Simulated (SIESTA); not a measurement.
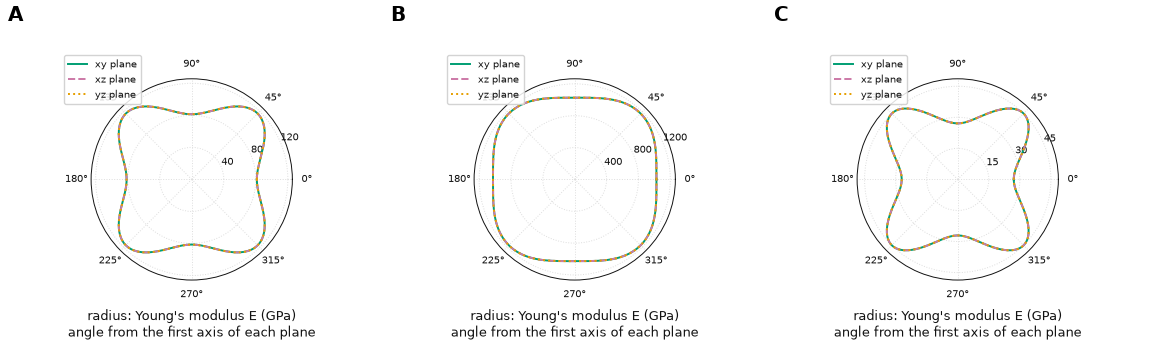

Each panel shows the Young's modulus as a function of direction in the xy, xz and yz planes for one of these solids: AlAs, F-43m (No. 216), 22.7 Å³/atom; C, Fd-3m (No. 227), 5.6 Å³/atom; CdTe, F-43m (No. 216), 33.2 Å³/atom.

Calculation (SIESTA 5.4.2): DFT in numerical atomic orbitals with pseudopotentials, no spin polarisation; elastic constants in Voigt order on the axes of the given cell. Level: LDA.

Which panel belongs to which solid?

Answer. A is AlAs (E along x, y, z: 81.3, 81.3, 81.4 GPa); B is C (E along x, y, z: 1030, 1030, 1030 GPa); C is CdTe (E along x, y, z: 27.1, 27.1, 27.1 GPa).

Run times: 3 timed runs behind this (LDA elastic-constant; inputs of 2 atoms) needed 6 to 20 min of wall time each, on one thread of Arm Neoverse V1 or Arm Neoverse V2. The hosts were shared, so the times are rough.
